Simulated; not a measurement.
**Geometry relaxation of TiAl**

System: TiAl (Pm-3m, 2 atoms in the cell).
Method: DFT PBEsol, scalar-relativistic, plane waves, PAW, no spin polarisation.

The structure derives from an entry of the Crystallography Open Database.

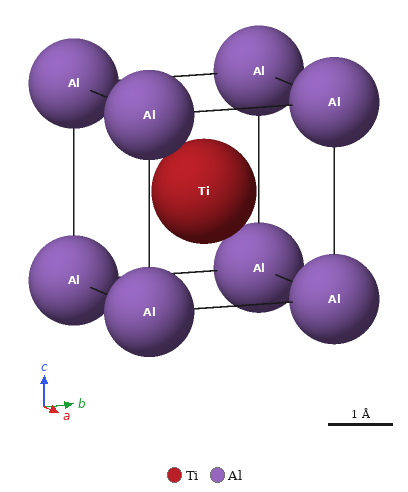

The input geometry (spheres-only view of the cell of the calculation, seen slightly off an axis).

## The input
```yaml
crystal:
  lattice:
    - [3.1554155964, 0.0, 0.0]
    - [0.0, 3.1554155964, 0.0]
    - [0.0, 0.0, 3.1554155964]
  atoms:
    - { symbol: Ti, position: [0.5, 0.5, 0.5] }
    - { symbol: Al, position: [0.0, 0.0, 0.0] }
basis:
  ecutwfc: 420
kpoints:
  mp_grid: { grid: [14, 14, 14] }
hamiltonian:
  xc: pbesol
scf:
  occupations: { method: gaussian, width: 0.1 }
output:
  forces: true
  stress: true
  eigenvalues: true
  write_density: true
  write_potential: true
  elf: true
  volumetric_format: npy
relax:
  adjacent_minimum: "off"
  f_tol: 0.005
  max_steps: 80
  cell: { stress_tol: 0.05 }
```

Machine: 4 threads of Arm Neoverse V1, 24 GiB of memory available, shared host.

Run as:
```bash
dft run input.yaml --threads 4 --pin off --max-ram 11264MiB --backend cpu --events-out ev --progress --plain --runs-dir out
```

## Output
```
Engine: dft, aarch64-unknown-linux-gnu
Pseudopotentials: kind: paw
Pseudopotential: Ti, paw, valence charge 12, recommended cutoff 420 eV (normal), Ti.paw
Pseudopotential: Al, paw, valence charge 3, recommended cutoff 420 eV (normal), Al.paw
Functional definition: PBEsol
  exchange = pbesol_x
  correlation = pbesol_c
Crystal: 2 atoms, lattice volume = 31.417 Å³
Basis set: ecut = 420 eV, 619 PW (Γ), exchange–correlation on 48×48×48 points (8 copies of the dense FFT grid, shifted against one another)
Bands: 12, of which v1, the nominal top of the filled ones, is band 8 counted from 1 (7 counted from 0)
Symmetry: 48 space group operations
Space group: Pm-3m (ITA 221), of the structure as read, at distance tolerance 3.2e-5 Å
k-points: 120 of 2744
Non-local potential: Ti, projectors of the file, l = 0: 3, l = 1: 2, l = 2: 3, l = 3: 1
Non-local potential: Al, projectors of the file, l = 0: 2, l = 1: 2, l = 2: 1
PAW form: soft (Blöchl's): semilocal exchange-correlation on the pseudo side does not see the compensation charge
PAW frozen core: Ti, regenerated for the run's functional, and the local potential with it (the file was generated under x = pbe(κ = 0.804, μ = 0.2195149727645171), c = pbe(β = 0.06672455060314922))
PAW frozen core: Al, regenerated for the run's functional, and the local potential with it (the file was generated under x = pbe(κ = 0.804, μ = 0.2195149727645171), c = pbe(β = 0.06672455060314922))
PAW one-centre angular grid: Ti, 590 points (default); XC on 64 Gauss nodes
PAW one-centre angular grid: Al, 110 points (default); XC on 64 Gauss nodes
Initial density: superposition of atomic densities (neutral atoms: chi_scale 0, normalization atom), corrected by the library's trained network
Initial wavefunctions: pseudopotential atomic-orbital guess
Functional: x = pbesol(κ = 0.804, μ = 0.12345679012345678), c = pbesol(β = 0.046)
SCF iter   1: F=—  HF=-2998.995616 eV  |F-HF|=—  |Δ(HF+E_count)|=         —  Δρ=5.29e-3  dr2=1.32e-2  ethr=1.77e-3  ⟨swp⟩=5.0  Hψ=7322  notcnv=0
preconditioner: auto → none  [metal: Δε(μ)=0.002 eV  Ē_g=5.407 eV  σ=0.100 eV  W_gap=0.01  n_scr=6 (ndim 8)  ℏωp=17.5 eV  f_vac=0.000  D(μ)=2.42/eV (n_scr^D=26)  sad-step TF]
SCF iter   2: F=—  HF=-2998.993811 eV  |F-HF|=—  |Δ(HF+E_count)|=   1.81e-3  Δρ=3.73e-3  dr2=7.84e-3  ethr=8.80e-5  ⟨swp⟩=1.0  Hψ=2400  notcnv=0
SCF iter   3: F=—  HF=-2998.991740 eV  |F-HF|=—  |Δ(HF+E_count)|=   2.07e-3  Δρ=5.82e-4  dr2=4.23e-5  ethr=5.23e-5  ⟨swp⟩=2.0  Hψ=1761  notcnv=0
SCF iter   4: F=—  HF=-2998.991742 eV  |F-HF|=—  |Δ(HF+E_count)|=   1.91e-6  Δρ=1.07e-4  dr2=2.12e-6  ethr=2.82e-7  ⟨swp⟩=3.0  Hψ=2364  notcnv=0
iter 5 did not close the SCF: its close was put off for the readings that it lacked (scf_convergence_deferred on its scf_iter line)
SCF iter   5: F=-2998.991742 eV  HF=-2998.991742 eV  |F-HF|=1.68e-9  |Δ(HF+E_count)|=   5.73e-7  Δρ=7.14e-6  dr2=1.13e-8  ethr=1.41e-8  ⟨swp⟩=2.9  Hψ=2337  notcnv=0
SCF iter   6: F=-2998.991742 eV  HF=-2998.991742 eV  |F-HF|=0.00e0  |Δ(HF+E_count)|=   3.01e-9  Δρ=5.63e-7  dr2=4.82e-11  ethr=7.53e-11  ⟨swp⟩=5.0  Hψ=6507  notcnv=0
the search or the solves at the SCF's close seem to have found levels that the self-consistency loop had missed (the run counts 2). By its estimate they hold under 1e-12 electrons; where the run keeps them, the occupations were computed again with them
SCF 1 converged in 6 iterations: F = -2998.991742 eV  dr2 = 4.82e-11
  greatest PAW one-centre occupation: 0.999 electrons in one spin orbital (limit 2), on the Ti atom at site 0 (counted from 0), in its partial waves of l = 0
relax step   1: F+E_penalty+E_count = -2998.99174174 eV  Δ(F+E_penalty+E_count) = +0.000e0 eV  max|allowed force component| = 1.033e-28 eV/Å  Δτ_max = 0.0000 Å  P = +0.070 GPa  Ω = 31.417 Å³  (6 SCF iters, dr2 threshold 1.00e-7 eV, accepted)
Crystal: 2 atoms, lattice volume = 31.444 Å³
Initial density: handed on by an earlier stage of this run
Initial wavefunctions: those handed on with the density
iter 1 solved again at ethr=1.95e-9 eV; its pass at ethr=3.10e-3 eV (dr2=2.93e-7 eV) is discarded
SCF iter   1: F=—  HF=-2998.991729 eV  |F-HF|=—  |Δ(HF+E_count)|=         —  Δρ=3.57e-5  dr2=4.08e-7  ethr=1.95e-9  ⟨swp⟩=2.0  Hψ=8919  notcnv=0
preconditioner: auto → none  [metal: Δε(μ)=0.024 eV  Ē_g=5.438 eV  σ=0.100 eV  W_gap=0.14  n_scr=6 (ndim 8)  ℏωp=17.5 eV  f_vac=0.000  D(μ)=2.41/eV (n_scr^D=26)]
SCF iter   2: F=—  HF=-2998.991740 eV  |F-HF|=—  |Δ(HF+E_count)|=   1.13e-5  Δρ=1.38e-5  dr2=4.83e-8  ethr=1.95e-9  ⟨swp⟩=2.4  Hψ=1865  notcnv=0
iter 3 did not close the SCF: its close was put off for the readings that it lacked (scf_convergence_deferred on its scf_iter line)
SCF iter   3: F=-2998.991740 eV  HF=-2998.991740 eV  |F-HF|=4.17e-10  |Δ(HF+E_count)|=   2.14e-8  Δρ=1.79e-6  dr2=7.08e-10  ethr=3.22e-10  ⟨swp⟩=2.1  Hψ=1688  notcnv=0
iter 4 did not close the SCF: its close was put off for the readings that it lacked (scf_convergence_deferred on its scf_iter line)
SCF iter   4: F=-2998.991740 eV  HF=-2998.991740 eV  |F-HF|=3.18e-12  |Δ(HF+E_count)|=  1.16e-10  Δρ=2.39e-7  dr2=9.55e-12  ethr=4.72e-12  ⟨swp⟩=2.3  Hψ=1869  notcnv=0
iter 5 did not close the SCF: its close was put off for the readings that it lacked (scf_convergence_deferred on its scf_iter line)
SCF iter   5: F=-2998.991740 eV  HF=-2998.991740 eV  |F-HF|=4.55e-13  |Δ(HF+E_count)|=  2.73e-12  Δρ=1.46e-8  dr2=4.51e-14  ethr=1.00e-12  ⟨swp⟩=1.0  Hψ=1440  notcnv=0
SCF iter   6: F=-2998.991740 eV  HF=-2998.991740 eV  |F-HF|=9.09e-13  |Δ(HF+E_count)|=    0.00e0  Δρ=4.78e-9  dr2=4.82e-15  ethr=1.00e-12  ⟨swp⟩=2.7  Hψ=4398  notcnv=0
SCF 2 converged in 6 iterations: F = -2998.991740 eV  dr2 = 4.82e-15
relax step   2: F+E_penalty+E_count = -2998.99173989 eV  Δ(F+E_penalty+E_count) = +1.846e-6 eV  max|allowed force component| = 3.632e-30 eV/Å  Δτ_max = 0.0000 Å  P = -0.030 GPa  Ω = 31.444 Å³  energy of the carried Pulay correction = -5.142e-6 eV  (6 SCF iters, accepted)
Initial wavefunctions: pseudopotential atomic-orbital guess (no wavefunctions were taken with the density)
iter 1 solved again at ethr=8.21e-10 eV; its pass at ethr=3.10e-3 eV (dr2=1.23e-7 eV) is discarded
SCF iter   1: F=—  HF=-2998.991734 eV  |F-HF|=—  |Δ(HF+E_count)|=         —  Δρ=1.48e-6  dr2=7.57e-10  ethr=8.21e-10  ⟨swp⟩=3.0  Hψ=11857  notcnv=0
preconditioner: auto → none  [metal: Δε(μ)=0.024 eV  Ē_g=5.439 eV  σ=0.100 eV  W_gap=0.14  n_scr=6 (ndim 8)  ℏωp=17.5 eV  f_vac=0.000  D(μ)=2.41/eV (n_scr^D=26)]
SCF iter   2: F=—  HF=-2998.991746 eV  |F-HF|=—  |Δ(HF+E_count)|=   1.14e-5  Δρ=8.97e-7  dr2=3.58e-10  ethr=5.05e-12  ⟨swp⟩=2.2  Hψ=2398  notcnv=0
SCF iter   3: F=—  HF=-2998.991746 eV  |F-HF|=—  |Δ(HF+E_count)|=  5.00e-11  Δρ=5.72e-7  dr2=1.33e-10  ethr=2.38e-12  ⟨swp⟩=1.0  Hψ=1445  notcnv=0
iter 4 did not close the SCF: its close was put off for the readings that it lacked (scf_convergence_deferred on its scf_iter line)
SCF iter   4: F=-2998.991746 eV  HF=-2998.991746 eV  |F-HF|=9.09e-12  |Δ(HF+E_count)|=  2.32e-11  Δρ=1.58e-7  dr2=1.27e-11  ethr=1.00e-12  ⟨swp⟩=2.0  Hψ=1854  notcnv=0
iter 5 did not close the SCF: its close was put off for the readings that it lacked (scf_convergence_deferred on its scf_iter line)
SCF iter   5: F=-2998.991746 eV  HF=-2998.991746 eV  |F-HF|=2.73e-12  |Δ(HF+E_count)|=  1.82e-12  Δρ=9.76e-8  dr2=4.53e-12  ethr=1.00e-12  ⟨swp⟩=1.0  Hψ=1440  notcnv=0
iter 6 did not close the SCF: its close was put off for the readings that it lacked (scf_convergence_deferred on its scf_iter line)
SCF iter   6: F=-2998.991746 eV  HF=-2998.991746 eV  |F-HF|=1.36e-12  |Δ(HF+E_count)|=    0.00e0  Δρ=4.53e-8  dr2=9.22e-13  ethr=1.00e-12  ⟨swp⟩=1.0  Hψ=1440  notcnv=0
iter 7 did not close the SCF: its close was put off for the readings that it lacked (scf_convergence_deferred on its scf_iter line)
SCF iter   7: F=-2998.991746 eV  HF=-2998.991746 eV  |F-HF|=4.55e-13  |Δ(HF+E_count)|=  9.09e-13  Δρ=2.26e-8  dr2=2.23e-13  ethr=1.00e-12  ⟨swp⟩=1.0  Hψ=1440  notcnv=0
SCF iter   8: F=-2998.991746 eV  HF=-2998.991746 eV  |F-HF|=4.55e-13  |Δ(HF+E_count)|=  4.55e-13  Δρ=8.06e-9  dr2=2.84e-14  ethr=1.00e-12  ⟨swp⟩=2.6  Hψ=4355  notcnv=0
SCF 3 converged in 8 iterations: F = -2998.991746 eV  dr2 = 2.84e-14
relax step   3: F+E_penalty+E_count = -2998.99174580 eV  Δ(F+E_penalty+E_count) = -5.907e-6 eV  max|allowed force component| = 4.733e-30 eV/Å  Δτ_max = 0.0000 Å  P = -0.029 GPa  Ω = 31.444 Å³  stress off target by 2.94e-2 GPa  SCF on the basis re-selected at this cell (its energy is not comparable with the rows above)  (8 SCF iters)
```

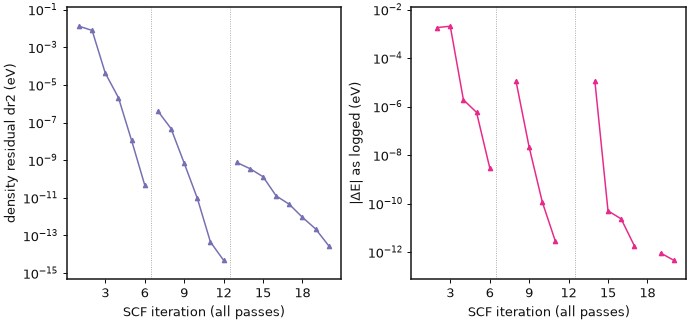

Convergence of the self-consistent field: density residual dr2 and size of the energy change against the SCF iteration. The dotted lines part the SCF passes of the relaxation: geometry steps, rejected trials and re-solves on a re-selected basis. The passes take 6, 6 and 8 iterations.

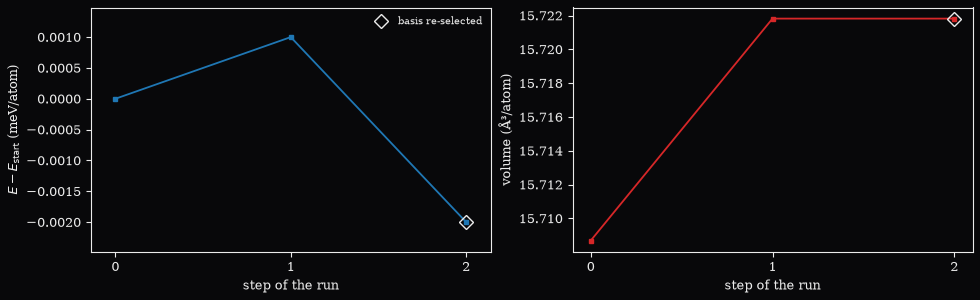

Progress of the relaxation, step by step (the first geometry is step 0 here and step 1 in the log). Over 1 geometry step the energy rises by next to nothing (0.0 meV per atom). All forces vanish by symmetry, so only the cell relaxes. Pressure: 0.07 GPa at the start and −0.03 GPa at the end. The atoms keep their places relative to the cell (all moves are under 0.005 Å). A last SCF at the same geometry on a re-selected plane-wave basis shifts the energy by next to nothing (0.0 meV per atom).

```
basis re-selected at this cell: Δ(F+E_penalty+E_count) = -5.907e-6 eV, ΔP = +0.000 GPa vs the last step (what re-selecting the basis moved, of the pressure what is left beyond the Pulay correction that the steps carried, after the strain that the cell walked since its last selection, with what the two solves' SCF thresholds leave and, on support functions, any second-order correction that the steps lacked; it is no measure of the basis error at this ecutwfc). This SCF's stress stands 2.94e-2 GPa from its target on what of the cell is left free (relax.cell.stress_tol is 5.00e-2 GPa) and its largest allowed force component is 4.73e-30 eV/Å (relax.f_tol is 5.00e-3 eV/Å): within both
SCF converged after 8 iterations
Free energy (F): -2998.991746 eV
Harris-Foulkes:  -2998.991746 eV  (|F-HF|=4.55e-13)
Internal energy: -2998.979711 eV  (E = F + TS)
E sigma→0 (E₀):  -2998.985729 eV
Entropy (-TS):   -0.012034 eV (-6.017 meV/atom)
Fermi energy:    11.645029 eV
--- Per-component energies (eV) ---
  E_band       = -158.229069
  E_kinetic    = 297.262917
  E_local      = -1011.129064  (includes V_loc(G=0)·N_el)
  E_nonlocal   = 20.725923
  E_hartree    = 430.840880
  E_xc         = -136.937469
  E_vxc        = -151.741473  (∫ρ·V_xc dr)
  E_paw        = -1477.952269  (= ΣΔE_a)
  E_vpaw       = -175.029234  (= ΣTr[D̂ρ^β])
  E_aug_tail   = 0.000109  (compensation charges beyond the density's cutoff)
  E_ewald      = -1121.949262
  E_core_change = 0.158523  (= ΣΔE_core)
  E_smearing   = -0.012034  (= −TS)
  E_closure    = -0.000000  (closes the sum)
  Σ components = -2998.991746   (vs F -2998.991746, Δ=0.00e0)
--- Forces (eV/Å), atoms counted from 1 ---
  atom   1  Ti    -0.00000000     0.00000000    -0.00000000
  atom   2  Al     0.00000000    -0.00000000     0.00000000
  max |Σ_I F_I| component: 9.47e-30 eV/Å
--- Stress (GPa, compression-positive) ---
       -0.029394      -0.000000       0.000000
       -0.000000      -0.029394       0.000000
        0.000000       0.000000      -0.029394
  P = ⅓ Tr σ = -0.0294 GPa (-0.294 kbar)
--- Band table (eV; the first three rows and the last of 120) ---
  k-point 0: bands = ["-44.9520", "-21.2621", "-21.2621", "-21.2621", "2.2860", "10.1516", "10.1516", "13.4845", "13.4845", "13.4845", "16.1526", "16.1526"]
  k-point 1: bands = ["-44.9512", "-21.2716", "-21.2613", "-21.2613", "2.3691", "10.1120", "10.1894", "13.3370", "13.3370", "13.4948", "15.8056", "16.3596"]
  k-point 2: bands = ["-44.9489", "-21.2981", "-21.2590", "-21.2590", "2.6161", "9.9458", "10.2985", "12.9981", "12.9981", "13.5237", "15.1340", "16.8795"]
  k-point 119: bands = ["-44.9033", "-21.4005", "-21.4005", "-21.4005", "8.4771", "8.4771", "8.4771", "12.4108", "14.5514", "14.5514", "14.6010", "14.6010"]
--- Relaxed structure (2 steps of the walk, 2 accepted, 1 SCFs on fresh bases) ---
  F+E_penalty+E_count = -2998.99174580 eV   max|allowed force component| = 4.733e-30 eV/Å   (the final SCF, on the basis selected at the relaxed cell)
  cell:  # Å, volume = 31.4436 Å³
    - [3.156295428021527, -3.209883240645393e-35, 3.209883240645393e-35]
    - [-3.209883240645393e-35, 3.156295428021527, 1.0030885127016853e-36]
    - [-3.209883240645393e-35, 1.0030885127016853e-36, 3.156295428021527]
  atoms:
    - { symbol: Ti, position: [0.5, 0.5, 0.5] }
    - { symbol: Al, position: [0.0, 0.0, -6.357885242413738e-37] }
```

## Trajectory as extended XYZ (Å, eV, eV/Å), 3 frames, from step=1 to step=3
```
2
Lattice="3.1554 0.0000 0.0000 0.0000 3.1554 0.0000 0.0000 0.0000 3.1554" Properties=species:S:1:pos:R:3:forces:R:3 step=1 energy=-2998.99174 pressure_GPa=0.07
Ti    1.5777    1.5777    1.5777    0.0000   0.0000   0.0000
Al    0.0000    0.0000    0.0000    0.0000   0.0000   0.0000
2
Lattice="3.1563 0.0000 0.0000 0.0000 3.1563 0.0000 0.0000 0.0000 3.1563" Properties=species:S:1:pos:R:3:forces:R:3 step=2 energy=-2998.99174 pressure_GPa=-0.03
Ti    1.5781    1.5781    1.5781    0.0000   0.0000   0.0000
Al    0.0000    0.0000    0.0000    0.0000   0.0000   0.0000
2
Lattice="3.1563 0.0000 0.0000 0.0000 3.1563 0.0000 0.0000 0.0000 3.1563" Properties=species:S:1:pos:R:3:forces:R:3 step=3 energy=-2998.99175 pressure_GPa=-0.03
Ti    1.5781    1.5781    1.5781    0.0000   0.0000   0.0000
Al    0.0000    0.0000    0.0000    0.0000   0.0000   0.0000
```

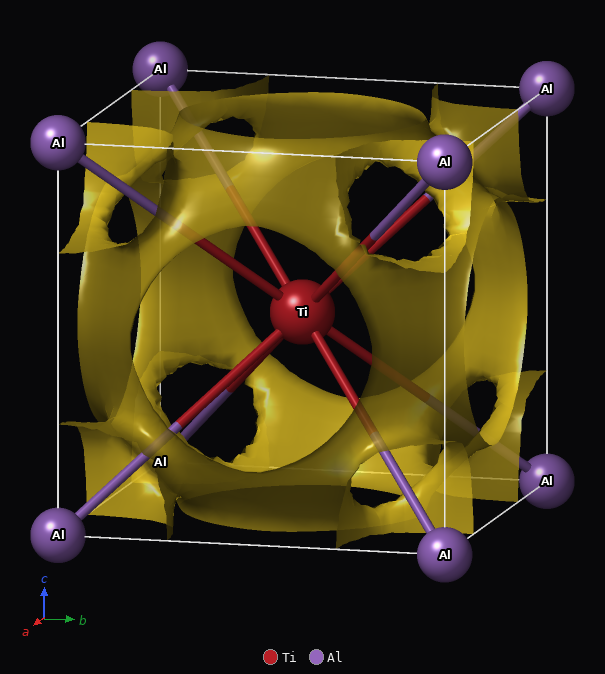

Isosurface of the electron localisation function at 0.6 (yellow), seen slightly off an axis. Core shells and regions of very low density are left out. Sticks mark near contacts. The outline is the cell set on symmetry axes. The ELF exceeds this value in one network that runs through the whole crystal, counted in one cell of 2 atoms. Along the contacts the grid gives the following. Ti–Al (2.73 Å): the ELF is about 0.25 at the midpoint; no shared electron pair. The fields are those of the smooth PAW valence density.

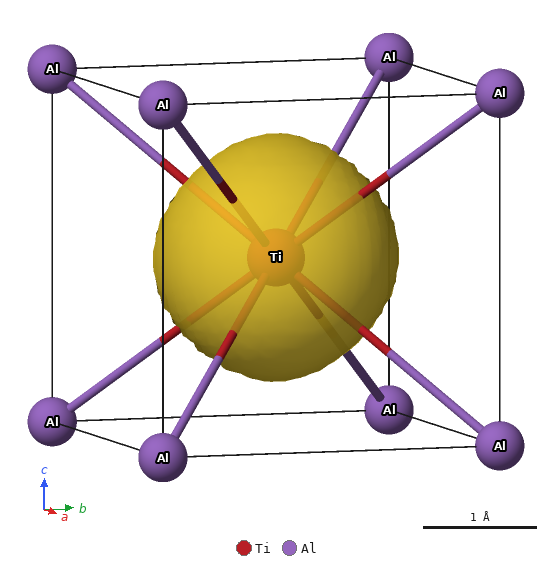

Isosurface of the valence electron density at 0.3 e/Å³ (yellow), seen slightly off an axis. Sticks mark near contacts. The outline is the cell set on symmetry axes. At this value the density breaks into separate islands; it holds about 65 % of the electrons treated as valence (semicore included). It is pinched off along the Ti–Al (2.73 Å) contacts. On the grid the lowest density along these lines, outside the cores, is 0.2 e/Å³ (Ti–Al, 2.73 Å).

## Results in brief

```csv
quantity,value
outcome,converged
space group (tolerance 0.01 Å),Pm-3m (221)
electrons treated,15
free energy,−2998.9917 eV
Fermi energy,11.645 eV
gap on the k-point mesh,none (metallic)
pressure,−0.03 GPa
final volume,31.44 Å³
largest force (length of the vector) at the end,under 0.001 eV/Å
final cell,"a = 3.156 Å, b = 3.156 Å, c = 3.156 Å, α = 90.00°, β = 90.00°, γ = 90.00°"
wall time,3.8 s (CPU time 12 s)
peak memory,0.37 GiB
```
